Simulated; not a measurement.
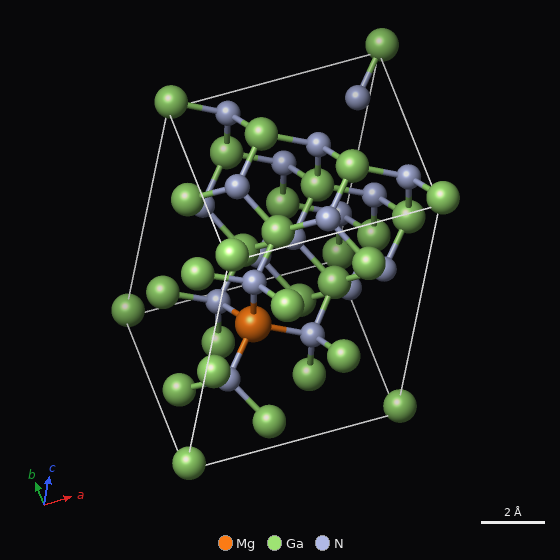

Shown here is a ball-and-stick view of the crystal, taken from a general direction. The parallelepiped is the supercell. The host is GaN, in a cell of 36 sites, and the cell carries a charge of -1.

Spot the defect.

Answer. Magnesium on a gallium site (a substitutional impurity). It is bonded to four N in a tetrahedral arrangement at about 2.0 Å.

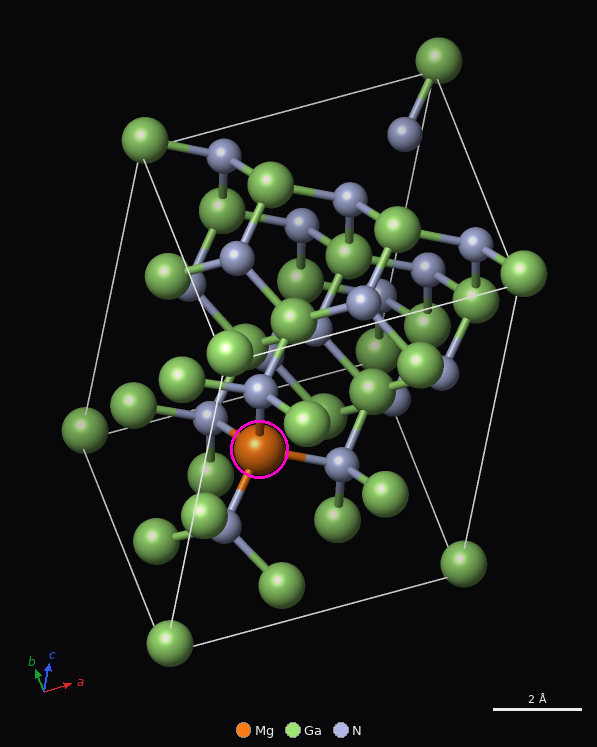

The same cell with a ring at the defect's site.

The atoms were relaxed in the host's cell with the program, DFT PBEsol, scalar-relativistic, plane waves, PAW.

The PBEsol relaxation behind this (36 atoms in its input) needed 2.5 min (wall time) on 4 threads of AMD EPYC (Zen 3), with a peak memory of 1.7 GiB. The machine was shared, and the program was a development build.
